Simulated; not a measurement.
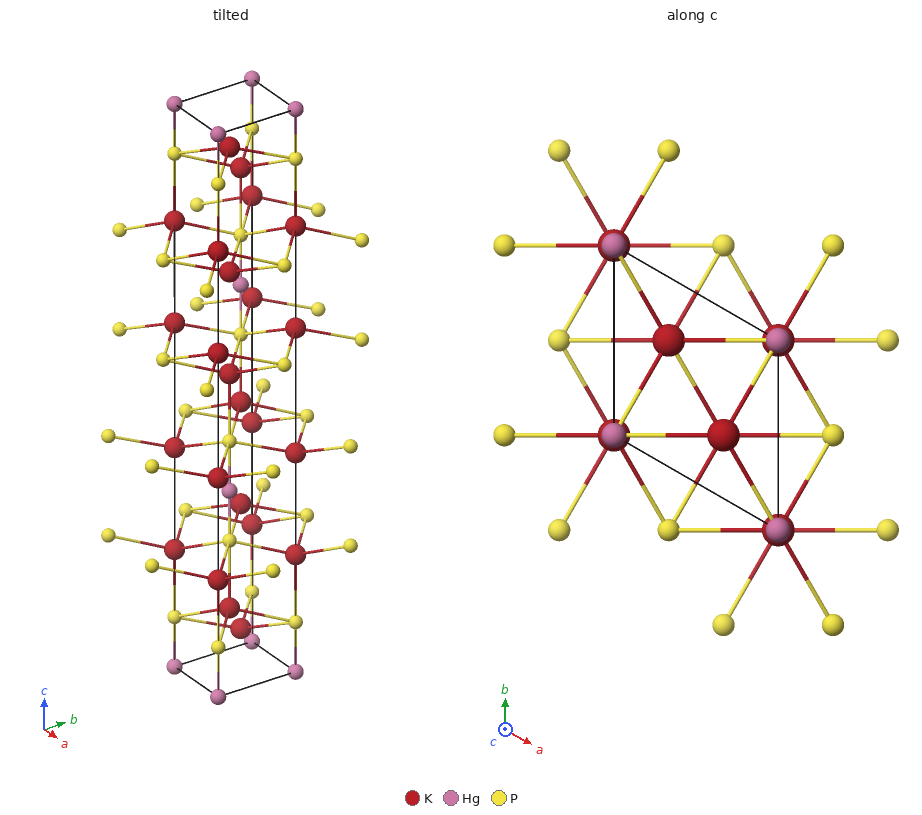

An orthographic ball-and-stick view of the structure, slightly off an axis and along the c axis. The conventional unit cell is outlined; an atom on or near a face, edge or corner is repeated at each equivalent position. A few atoms beyond the faces are included. Cell: a = 5.64 Å, b = 5.64 Å, c = 26.81 Å, α = 90.00°, β = 90.00°, γ = 120.00°.

About the cell: it is a structure as deposited in the Crystallography Open Database, scaled to 98.2 % of the listed volume, and it is unrelaxed. It was run through an electronic-structure code as a DFT input.

Characterise what is shown.

Answer. Chemical formula K$_{4}$HgP$_{2}$. Its lattice is rhombohedral (trigonal R), its space group R-3m (No. 166). Counting shared atoms by their share gives 12 K, 3 Hg, 6 P, or 21 atoms. The Hg atoms are each bonded to two P in a linear arrangement at about 2.4 Å. The neighbours of P are seven K and one Hg in a distorted cubic arrangement (about 3.2 to 3.4 Å to K, 2.4 Å to Hg). K takes two kinds of site: 6c with three P at about 3.4 Å; 6c with four P in a distorted tetrahedral arrangement at about 3.2 to 3.4 Å. With all bonds counted the structure is a three-dimensional framework. Leaving out the bonds to K, what remains is separate HgP2 groups.

Level of theory and settings: unnamed code, DFT, PAW plane waves, PBEsol, 420 eV cutoff, k-points about 0.26 Å⁻¹ apart, cold smearing of 0.14 eV, no spin polarisation.

Is the electronic structure metallic or gapped?

Answer. A semiconductor at this level, with a gap of 0.99 eV on the k-mesh.

How are the electrons shared out in a Bader analysis?

Answer. K +0.73 e; Hg -0.40 e; P -1.25 e.

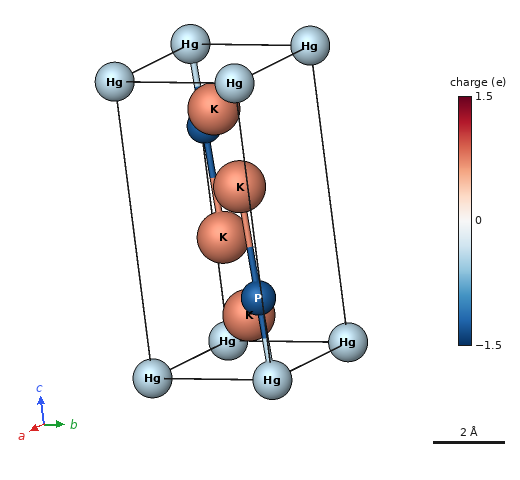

The atoms coloured by those charges. The run's cell of 7 atoms is drawn in a reduced setting, so axes and origin can differ from the first picture.

Are forces and stress small enough to call this relaxed?

Answer. No. The largest force is 0.16 eV/Å, on P. The pressure is 0.0 GPa, close to zero. The stress isn't hydrostatic: its largest component is 0.4 GPa in size.

The run behind this (7 atoms in its input) needed 67 s on one thread (processor not recorded). The program was a development build.
